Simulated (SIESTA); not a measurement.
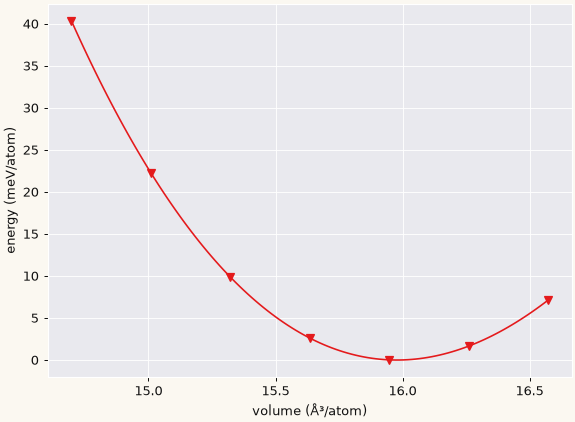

The picture above shows the energy against volume.

How it was computed, with SIESTA 5.4.2: DFT in numerical atomic orbitals with pseudopotentials, no spin polarisation; energies at scaled volumes of the given cell, shape and fractions fixed, counted from the fit's minimum, third-order Birch-Murnaghan fit. Level: PBE.

Question: For which of these solids was it computed?
A. Rb, Im-3m (No. 229)
B. TiAl₃, I4/mmm (No. 139)
C. Os, P6_3/mmc (No. 194)

Answer: B, TiAl₃: energy from 0.03 meV/atom to 40.34 meV/atom, V0 15.98 Å³/atom, B0 110 GPa. The others give: Rb, energy from 0.00 meV/atom to 3.80 meV/atom, V0 88.03 Å³/atom, B0 3.5 GPa; Os, energy from 0 meV/atom to 144 meV/atom, V0 14.31 Å³/atom, B0 407 GPa.

For Os, limits of the calculation: basis without polarisation orbitals; short basis over semicore shells; the atomic fractions, and in a volume scan the shape, are frozen while scaling, which makes layered, chain and framework solids too stiff.

For Rb, limits of the calculation: mulliken charges mean little with such far-reaching orbitals.

For TiAl₃, limits of the calculation: mulliken charges mean little with such far-reaching orbitals; the atomic fractions, and in a volume scan the shape, are frozen while scaling, which makes layered, chain and framework solids too stiff.

Run times: 3 timed runs behind this (PBE equation of state) took 3.1 to 34 min of wall time each, on one thread of various Arm Neoverse and Intel Xeon processors. The hosts were shared with other jobs, which can slow a run.
